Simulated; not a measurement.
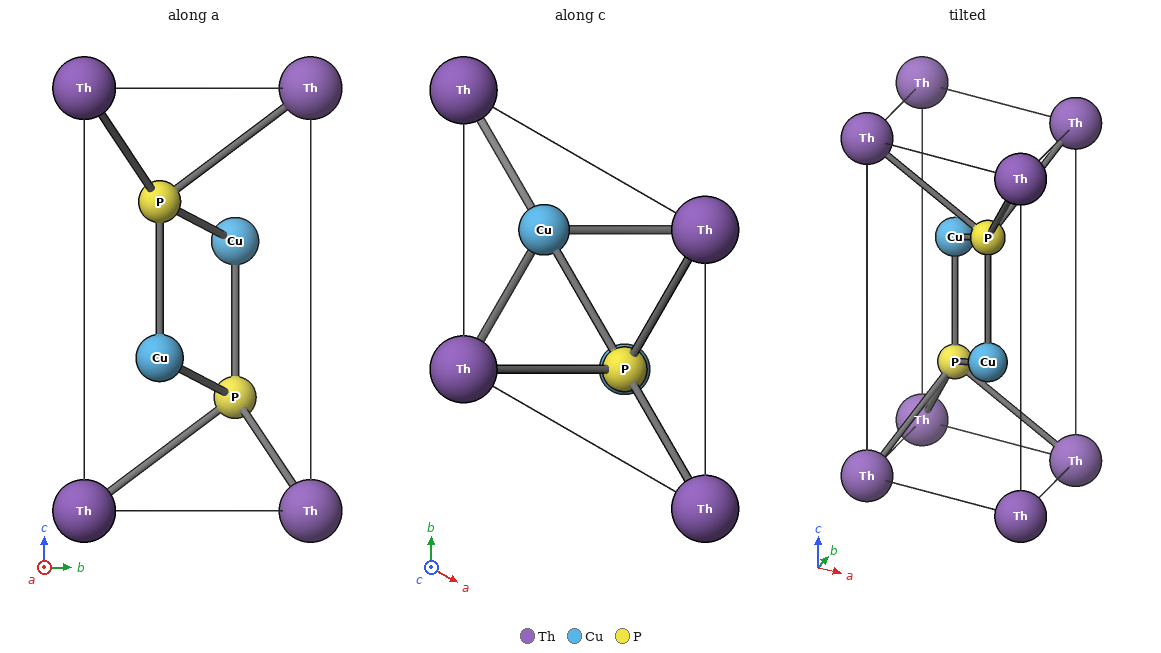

Ball-and-stick drawing of the structure, looking along the a axis, along the c axis and slightly off an axis. Thin lines show the conventional unit cell, with boundary atoms drawn in all their periodic places.

Question: Find the formula by counting the atoms in the cell.

Answer: ThCu₂P₂. The cell holds 1 Th, 2 Cu, 2 P, counting shared atoms by their share.

Question: What are the crystal system and the lattice centring?

Answer: Primitive hexagonal lattice; the crystal system is trigonal.

Question: Identify the space group.

Answer: P-3m1 (No. 164), with Th on 1a, Cu on 2d and P on 2d.

Question: Identify the structure type.

Answer: CaAl₂Si₂ type.

Question: What is the topology of the bonding, in broad terms?

Answer: The bonds build a three-dimensional framework.

It derives from a structure based on an entry of the Crystallography Open Database. It was relaxed at fixed volume with the program, DFT PBE, scalar-relativistic, plane waves, PAW.

Timing: a run of the PBE fixed-volume relaxation behind this (5 atoms in its input) took 7.6 s on 4 threads of Arm Neoverse V2. The host was shared, so the time is rough. The program was a development build.
